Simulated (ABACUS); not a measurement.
## Run report: Rh, single-point calculation at one volume of an equation of state (part 2 of 2)

Rh (Fm-3m, 1 atom in the cell); Kohn-Sham DFT of a periodic cell, PBEsol, PseudoDojo NC SR 0.4.1 PBEsol standard, no spin polarisation (ABACUS 3.10.1); cutoff 1210.91 eV, 12×12×12 k-mesh, fermi-dirac of 0.05 eV. The structure derives from an entry of the Crystallography Open Database. It belongs to a series of runs on one base structure; here: volume scaled by 0.94.

Geometry of the input (Å; fractional positions):
```
0.0000  1.8591  1.8591
1.8591  0.0000  1.8591
1.8591  1.8591  0.0000
Rh 0.0000  0.0000  0.0000
```

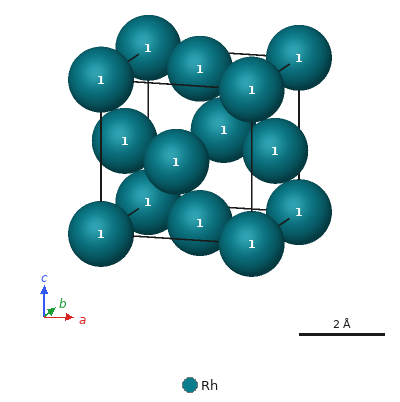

Fig. 1: The structure (spheres-only view of the cell 4 times as large as that of the calculation, set on its symmetry axes, seen slightly off an axis; atoms are numbered from 1 in the order of the input). An atom can appear more than once, as a periodic image.

**Log, continued**
```
----------------------------------------------------------
 E_KohnSham     -234.3862484060      -3188.9885111650
 E_Harris       -237.9132334934      -3236.9756051145
 E_Fermi        1.8982617037         25.8271754659
----------------------------------------------------------

 PW ALGORITHM --------------- ION=   1  ELEC=   2--------------------------------

 Density error is 0.0361700071997
                          Error Threshold = 0.000750037472446
----------------------------------------------------------
     Energy           Rydberg                 eV
----------------------------------------------------------
 E_KohnSham     -234.4211596019      -3189.4635023534
 E_Harris       -232.6132216081      -3164.8652440068
 E_Fermi        1.7617622355         23.9700049237
----------------------------------------------------------

 PW ALGORITHM --------------- ION=   1  ELEC=   3--------------------------------

 Density error is 0.000330622254687
                          Error Threshold = 0.000212764748234
----------------------------------------------------------
     Energy           Rydberg                 eV
----------------------------------------------------------
 E_KohnSham     -234.4296085056      -3189.5784555861
 E_Harris       -234.5625175931      -3191.3867764915
 E_Fermi        1.8097754426         24.6232581200
----------------------------------------------------------

 PW ALGORITHM --------------- ION=   1  ELEC=   4--------------------------------

 Density error is 2.44064373324e-06
                          Error Threshold = 1.94483679228e-06
----------------------------------------------------------
     Energy           Rydberg                 eV
----------------------------------------------------------
 E_KohnSham     -234.4296825400      -3189.5794628750
 E_Harris       -234.4236425833      -3189.4972850485
 E_Fermi        1.8054048254         24.5637928224
----------------------------------------------------------

 PW ALGORITHM --------------- ION=   1  ELEC=   5--------------------------------

 Density error is 1.6792279797e-07
                          Error Threshold = 1.43567278426e-08
----------------------------------------------------------
     Energy           Rydberg                 eV
----------------------------------------------------------
 E_KohnSham     -234.4296832594      -3189.5794726635
 E_Harris       -234.4286528126      -3189.5654527157
 E_Fermi        1.8056128025         24.5666224959
----------------------------------------------------------

 PW ALGORITHM --------------- ION=   1  ELEC=   6--------------------------------

 Density error is 1.24058402312e-09
                          Error Threshold = 9.87781164529e-10
----------------------------------------------------------
     Energy           Rydberg                 eV
----------------------------------------------------------
 E_KohnSham     -234.4296832722      -3189.5794728377
 E_KS(sigma->0) -234.4294169787      -3189.5758497281
 E_Harris       -234.4298957757      -3189.5823640960
 E_band         -3.9193953779        -53.3261098544
 E_one_elec     -43.8419653919       -596.5005408486
 E_Hartree      35.6751065661        485.3847260562
 E_xc           -37.6844099936       -512.7227016812
 E_Ewald        -188.5778818657      -2565.7337101448
 E_entropy(-TS) -0.0005325871        -0.0072462193
 E_descf        0.0000000000         0.0000000000
 E_exx          0.0000000000         0.0000000000
 E_Fermi        1.8056531224         24.5671710758
----------------------------------------------------------

 charge density convergence is achieved
 final etot is -3189.5794728 eV
 EFERMI = 24.567171076 eV

 STATE ENERGY(eV) AND OCCUPATIONS    NSPIN == 1
 1/18 kpoint (Cartesian) = 0.0000 0.0000 0.0000 (1243 pws)
       1       -54.5304     0.00115741
       2       -21.9148     0.00115741
       3       -21.9148     0.00115741
       4       -21.9148     0.00115741
       5        15.9848     0.00115741
       6        21.0949     0.00115741
       7        21.0949     0.00115741
       8        21.0949     0.00115741
       9        23.4443     0.00115741
      10        23.4443     0.00115741
      11        40.5951        0.00000
      12        46.3838        0.00000
      13        46.3838        0.00000

 2/18 kpoint (Cartesian) = 0.022412 0.022412 0.022412 (1243 pws)
       1       -54.5203     0.00925926
       2       -21.9793     0.00925926
       3       -21.9233     0.00925926
       4       -21.9233     0.00925926
       5        16.2797     0.00925926
       6        20.9611     0.00925926
       7        21.2123     0.00925926
       8        21.2123     0.00925926
       9        23.3784     0.00925926
      10        23.3784     0.00925926
      11        41.0378        0.00000
      12        44.9665        0.00000
      13        46.8281        0.00000

 3/18 kpoint (Cartesian) = 0.044824 0.044824 0.044824 (1230 pws)
       1       -54.4927     0.00925926
       2       -22.1538     0.00925926
       3       -21.9467     0.00925926
       4       -21.9467     0.00925926
       5        17.0548     0.00925926
       6        20.7274     0.00925926
       7        21.4503     0.00925926
       8        21.4503     0.00925926
       9        23.3193     0.00925926
      10        23.3193     0.00925926
      11        42.0320        0.00000
      12        42.5561        0.00000
      13        48.0648        0.00000

 4/18 kpoint (Cartesian) = 0.067237 0.067237 0.067237 (1239 pws)
       1       -54.4548     0.00925926
       2       -22.3882     0.00925926
       3       -21.9785     0.00925926
       4       -21.9785     0.00925926
       5        17.8306     0.00925926
       6        20.9711     0.00925926
       7        21.4962     0.00925926
       8        21.4962     0.00925926
       9        23.6133     0.00925926
      10        23.6133     0.00925926
      11        40.0981        0.00000
      12        42.4351        0.00000
      13        49.7268        0.00000

 5/18 kpoint (Cartesian) = 0.089649 0.089649 0.089649 (1236 pws)
       1       -54.4167     0.00925926
       2       -22.6183     0.00925926
       3       -22.0101     0.00925926
       4       -22.0101     0.00925926
       5        17.9933     0.00925926
       6        21.2975     0.00925926
       7        21.2975     0.00925926
       8        22.3053     0.00925926
       9        24.2773     0.00923123
      10        24.2773     0.00923123
      11        37.5464        0.00000
      12        41.4802        0.00000
      13        48.9462        0.00000

 6/18 kpoint (Cartesian) = 0.11206 0.11206 0.11206 (1221 pws)
       1       -54.3887     0.00925926
       2       -22.7841     0.00925926
       3       -22.0331     0.00925926
       4       -22.0331     0.00925926
       5        17.8543     0.00925926
       6        21.0891     0.00925926
       7        21.0891     0.00925926
       8        24.1387     0.00925750
       9        24.9229    7.52587e-06
      10        24.9229    7.52587e-06
      11        35.0644        0.00000
      12        40.4653        0.00000
      13        47.1455        0.00000

[... levels at 12 further k points ...]

------------------------------------------------------------------------------------------
 TOTAL-FORCE (eV/Angstrom)
------------------------------------------------------------------------------------------
                       Rh1         0.0000000000         0.0000000000         0.0000000000
------------------------------------------------------------------------------------------

----------------------------------------------------------------
 TOTAL-STRESS (KBAR)
----------------------------------------------------------------
       169.4708598261         0.0000000000        -0.0000000000
         0.0000000000       169.4708598261        -0.0000000000
         0.0000000000        -0.0000000000       169.4708598261
----------------------------------------------------------------
 TOTAL-PRESSURE: 169.470860 KBAR

 --------------------------------------------
 !FINAL_ETOT_IS -3189.5794728377336469 eV
 --------------------------------------------
```

**Standard output**
```
ABACUS v3.10.1

               Atomic-orbital Based Ab-initio Computation at UStc

%%%%%%%%%%%%%%%%%%%%%%%%%%%%%%%%%%%%%%%%%%%%%%%%%%%%%%%%%%%%%%%%%%%%%%%%%%%%%%%%%%%%%%%%%%%%%%%%%%%%%%%%%
 Warning: the number of valence electrons in pseudopotential > 9 for Rh: [Kr] 4d8 5s1
 Pseudopotentials with additional electrons can yield (more) accurate outcomes, but may be less efficient.
 If you're confident that your chosen pseudopotential is appropriate, you can safely ignore this warning.
%%%%%%%%%%%%%%%%%%%%%%%%%%%%%%%%%%%%%%%%%%%%%%%%%%%%%%%%%%%%%%%%%%%%%%%%%%%%%%%%%%%%%%%%%%%%%%%%%%%%%%%%%

 UNIFORM GRID DIM        : 30 * 30 * 30
 UNIFORM GRID DIM(BIG)   : 30 * 30 * 30
 ---------------------------------------------------------
 Self-consistent calculations for electrons
 ---------------------------------------------------------
 SPIN    KPOINTS         PROCESSORS  THREADS
 1       72              4           4
 ---------------------------------------------------------
 Use plane wave basis
 ---------------------------------------------------------
 ELEMENT NATOM       XC
 Rh      1
 ---------------------------------------------------------
 Initial plane wave basis and FFT box
 ---------------------------------------------------------
 -------------------------------------------
 SELF-CONSISTENT :
 -------------------------------------------
 START CHARGE      : atomic
 ITER       ETOT/eV          EDIFF/eV         DRHO
 DA1     -3.18898851e+03   0.00000000e+00   1.2751e-01
 DA2     -3.18946350e+03  -4.74991188e-01   3.6170e-02
 DA3     -3.18957846e+03  -1.14953233e-01   3.3062e-04
 DA4     -3.18957946e+03  -1.00728894e-03   2.4406e-06
 DA5     -3.18957947e+03  -9.78846958e-06   1.6792e-07
 DA6     -3.18957947e+03  -1.74266638e-07   1.2406e-09
----------------------------------------------------------------
 TOTAL-STRESS (KBAR)
----------------------------------------------------------------
       169.4708598261         0.0000000000        -0.0000000000
         0.0000000000       169.4708598261        -0.0000000000
         0.0000000000        -0.0000000000       169.4708598261
----------------------------------------------------------------
 TOTAL-PRESSURE: 169.470860 KBAR
```

**Summary**

```json
{"quantity": "outcome", "value": "converged"}
{"quantity": "space group (tolerance 0.01 Å)", "value": "Fm-3m (225)"}
{"quantity": "electrons treated", "value": "17"}
{"quantity": "free energy", "value": "−3189.5795 eV"}
{"quantity": "Fermi energy", "value": "24.567 eV"}
{"quantity": "gap on the k-point mesh", "value": "none (metallic)"}
{"quantity": "pressure", "value": "16.95 GPa"}
{"quantity": "largest force (length of the vector)", "value": "under 0.001 eV/Å"}
```

**Notes**

The cell is under a pressure of 16.9 GPa at this level, so it is not at its volume of zero pressure.

Hardware: 4 MPI ranks of Intel Xeon Platinum 8488C (Sapphire Rapids). The host was shared with other jobs.
